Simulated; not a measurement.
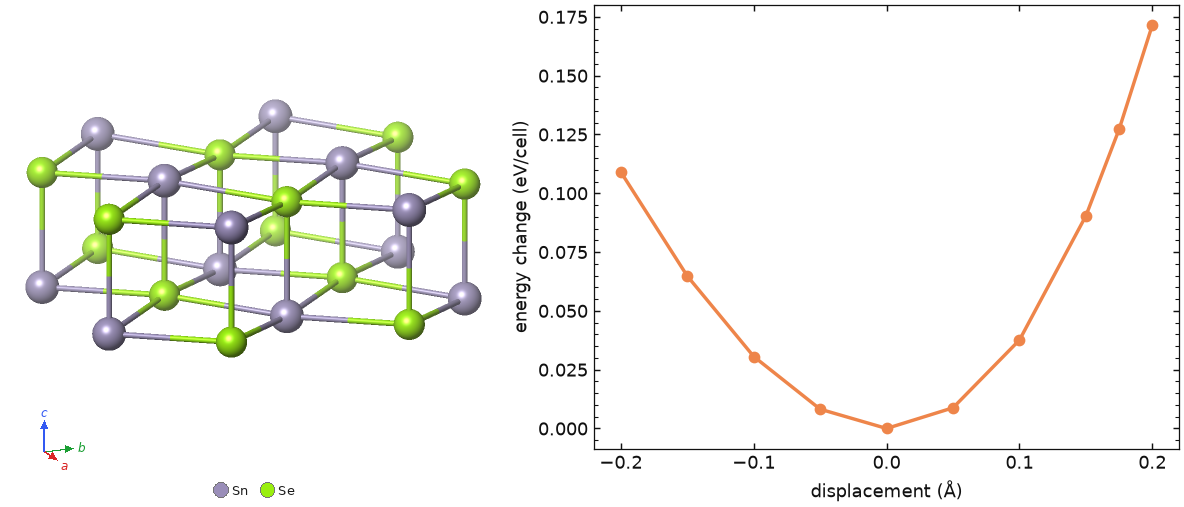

The picture above shows the energy change against displacement for SnSe, space group P4/nmm (No. 129). The slab (repeated in the plane, vacuum cut away) is drawn beside the plot.

The given structure:
```xyz
4
Lattice="4.2861 0.0000 0.0000 0.0000 4.2861 0.0000 0.0000 0.0000 10.9898" Properties=species:S:1:pos:R:3 pbc="T T T"
Sn    2.1430    0.0000    4.0816
Sn    0.0000    2.1430    6.9083
Se    2.1430    0.0000    6.7597
Se    0.0000    2.1430    4.2301
```

Method: one atom of a crystal moved along a line, all else fixed, by plane-wave density functional theory with PAW datasets, free energies less that of the undisturbed cell, pressure positive in compression; scalar-relativistic. Level: r2SCAN, no spin polarisation.

```tsv
setting	value
wave cutoff	500 eV
k mesh	6×6×4
occupations	Gaussian
smearing width	0.05 eV
k shift	(0, 0, 0) (mesh steps)
start	relaxed
moved atom	1
direction	(0, 0, 1) (Cartesian unit vector)
```

From this curve and the settings, what does the calculation give for the force along the direction (sum over moved atoms), pressure and gap on the k mesh at the same points?

The force along the direction (sum over moved atoms) falls from 0.97 eV/Å at displacement −0.200 Å to −1.94 eV/Å at 0.200 Å, and changes sign near 0.001 Å. The pressure rises from −0.984 GPa at displacement −0.200 Å to 1.393 GPa at 0.200 Å, and changes sign near 0.003 Å. The gap on the k mesh stays open and runs from 1.284 eV at displacement −0.200 Å to 1.545 eV at 0.200 Å, with its largest value, 1.765 eV, at 0.000 Å.

```json
{"displacement (Å)": "-0.200", "force along the direction (sum over moved atoms) (eV/Å)": "0.97", "pressure (GPa)": "-0.984", "gap on the k mesh (eV)": "1.284"}
{"displacement (Å)": "-0.150", "force along the direction (sum over moved atoms) (eV/Å)": "0.79", "pressure (GPa)": "-0.771", "gap on the k mesh (eV)": "1.440"}
{"displacement (Å)": "-0.100", "force along the direction (sum over moved atoms) (eV/Å)": "0.57", "pressure (GPa)": "-0.541", "gap on the k mesh (eV)": "1.598"}
{"displacement (Å)": "-0.050", "force along the direction (sum over moved atoms) (eV/Å)": "0.31", "pressure (GPa)": "-0.291", "gap on the k mesh (eV)": "1.692"}
{"displacement (Å)": "0.000", "force along the direction (sum over moved atoms) (eV/Å)": "0.00", "pressure (GPa)": "-0.018", "gap on the k mesh (eV)": "1.765"}
{"displacement (Å)": "0.050", "force along the direction (sum over moved atoms) (eV/Å)": "-0.36", "pressure (GPa)": "0.281", "gap on the k mesh (eV)": "1.743"}
{"displacement (Å)": "0.100", "force along the direction (sum over moved atoms) (eV/Å)": "-0.80", "pressure (GPa)": "0.613", "gap on the k mesh (eV)": "1.694"}
{"displacement (Å)": "0.150", "force along the direction (sum over moved atoms) (eV/Å)": "-1.32", "pressure (GPa)": "0.981", "gap on the k mesh (eV)": "1.631"}
{"displacement (Å)": "0.175", "force along the direction (sum over moved atoms) (eV/Å)": "-1.62", "pressure (GPa)": "1.181", "gap on the k mesh (eV)": "1.594"}
{"displacement (Å)": "0.200", "force along the direction (sum over moved atoms) (eV/Å)": "-1.94", "pressure (GPa)": "1.393", "gap on the k mesh (eV)": "1.545"}
```

Time and hardware: 10 of the runs behind this (r2SCAN single point; inputs of 4 atoms) needed 17 to 34 s of wall time each (median 23 s), on one thread of Intel Xeon Platinum 8488C (Sapphire Rapids). Launch command: `dft run input.yaml --threads 1 --pin off --max-ram 2560MiB --backend cpu --events-out ev --progress --plain --runs-dir out`. The hosts were shared, and the program was a development build.
